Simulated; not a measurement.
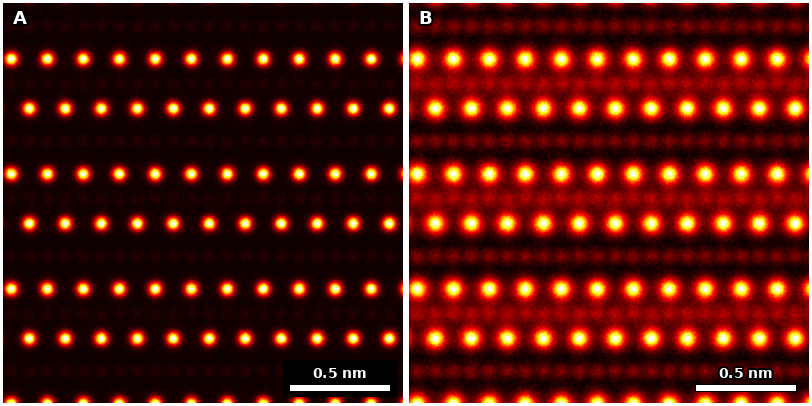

Two simulated images of the same area of LaOF (P4/nmm, No. 129) along [210], with a probe of 0.52 Å. One is incoherent Z contrast (Z^1.8 per atom), the other the projected potential of neutral atoms blurred by the probe (iDPC-like, thin sample). Brightness is counted from the darkest point of the image. Shot noise was added. Atomic positions: a calculation's input that goes back to an entry of the Crystallography Open Database (an earlier step may have relaxed or displaced it).

> Which panel is which, and how can one tell?

A is the Z-contrast image and B the potential image. The columns of 1 O per repeat reach about 3 % of the brightest peak (1 La) in A but about 23 % in B, mainly since the potential grows much more slowly with atomic number. The F and O columns show clearly in B alone.

Time and hardware: the PBE single point behind this (6 atoms in its input) took 2.5 s of wall time on 4 threads of Arm Neoverse N1, with a peak memory of 0.47 GiB. The host was shared, so the time is rough. The program was a development build.
